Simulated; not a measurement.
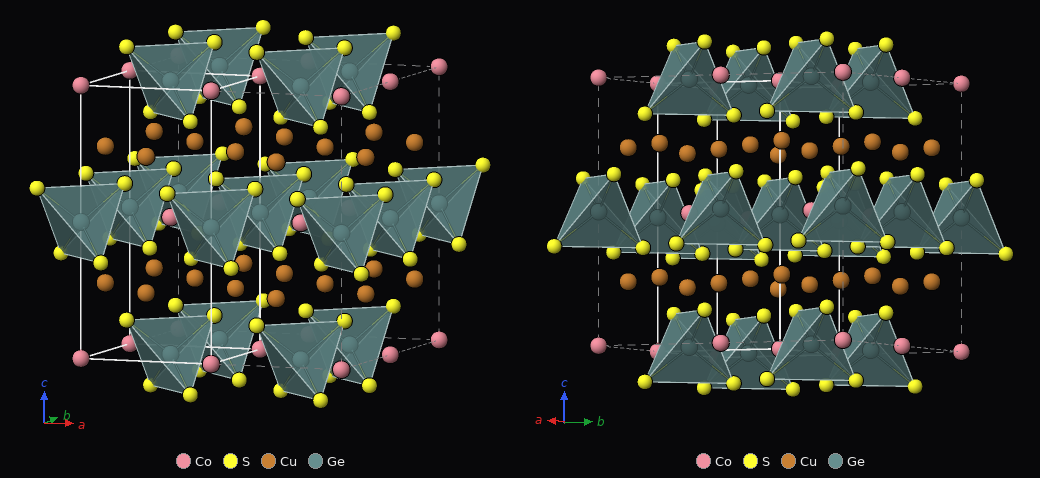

Polyhedra are drawn about Ge (bonds: Ge–S below 2.6 Å); other atoms are plain spheres. Two views of the same piece.

CoCu2GeS4 (space group I-42m, No. 121). Coordinates: the input geometry of an electronic-structure calculation (not necessarily at equilibrium).

Sharing among the drawn polyhedra:

```csv
site,polyhedron,corner-sharing neighbours,edge-sharing,face-sharing,bond (Å)
Ge,GeS4 tetrahedron,0,0,0,2.30
```

The tetrahedra are isolated from each other. Their corner atoms also have Co and Cu as close neighbours (those links are not drawn).

Cost: the run behind this (8 atoms in its input) needed 44 s of wall time on 2 threads (processor not recorded). The program was a development build.
